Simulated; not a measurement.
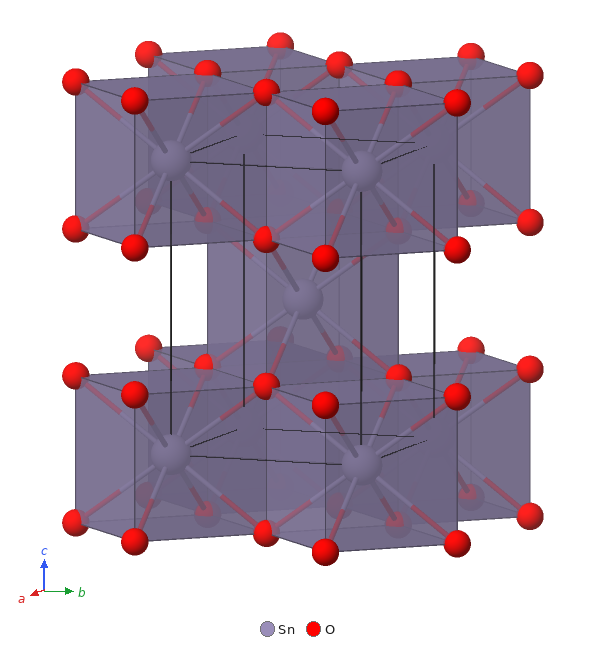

An orthographic polyhedral view of the structure, slightly off an axis. Thin lines show the conventional unit cell, with boundary atoms drawn in all their periodic places. Some atoms of the next cells are drawn as well.

SnO2, space group I4/mmm (No. 139), a = 3.75 Å, b = 3.75 Å, c = 5.46 Å, α = 90.00°, β = 90.00°, γ = 90.00°.

Calculation details: DFT PBEsol, scalar-relativistic, plane waves, PAW; plane waves up to 420 eV, k-points about 0.17 Å⁻¹ apart, Gaussian smearing of 0.1 eV, no spin polarisation.

### Metal or not?

No gap: in this calculation bands cross the Fermi level.

### How far is the cell from zero pressure?

The computed pressure is -22.0 GPa (stretched: it would shrink). The stress isn't hydrostatic: its largest component is 28.2 GPa in size.

Starting structure: a structure listed in the Materials Project. The cell was then strained or its atoms displaced on purpose. It was run through an electronic-structure code as a DFT input.

At this level of theory the cell isn't at rest (stretched, at -22 GPa), so its distances can differ from those at equilibrium, the more so the softer the solid.

Time and hardware: the PBEsol single point behind this (3 atoms in its input) took 9.8 s on one thread (processor not recorded). Command: `dft run input.yaml --threads 1 --pin off --max-ram 1331MiB --backend cpu --events-out ev --progress --plain --runs-dir out`. The program was a development build.
